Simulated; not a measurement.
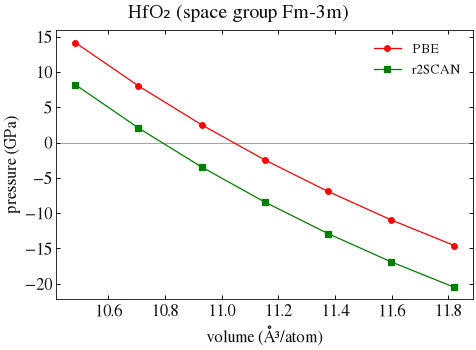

The plot gives the computed pressure against volume, with one curve for each functional, for HfO₂ (space group Fm-3m).

Calculation: plane-wave DFT, no spin polarisation; energies at scaled volumes of the given cell, shape and fractions fixed, counted from the fit's minimum, third-order Birch-Murnaghan fit. All runs: no spin polarisation.

k mesh 9×9×9; occupations Fermi–Dirac; smearing width 0.05 eV; potentials built-in PAW.

Settings that differ: PBE: density cutoff 1680 eV, wave cutoff 420 eV; r2SCAN: density cutoff 2000 eV, wave cutoff 500 eV.

Order the curves by fitted equilibrium volume, smallest first.

r2SCAN 10.786, PBE 11.040 Å³/atom.

Order the curves by fitted bulk modulus, smallest first.

PBE 245.4, r2SCAN 271.0 GPa.

The computed values:

PBE:
```tsv
volume (Å³/atom)	pressure (GPa)
10.48	14.15
10.71	8.02
10.93	2.51
11.15	-2.46
11.38	-6.92
11.60	-10.95
11.82	-14.58
```

r2SCAN:
```tsv
volume (Å³/atom)	pressure (GPa)
10.48	8.20
10.71	2.06
10.93	-3.46
11.15	-8.43
11.38	-12.88
11.60	-16.89
11.82	-20.49
```

Wall times with 3 atoms in the input: PBE single point (7 runs), 1.4 to 1.8 s each; r2SCAN single point (7 runs), 3.9 to 4.8 s each; PBE equation of state, 11 s; r2SCAN equation of state, 30 s. They ran on 2 threads of Arm Neoverse N1. Each time covers all that its run computed. The hosts were shared, and the program was a development build.
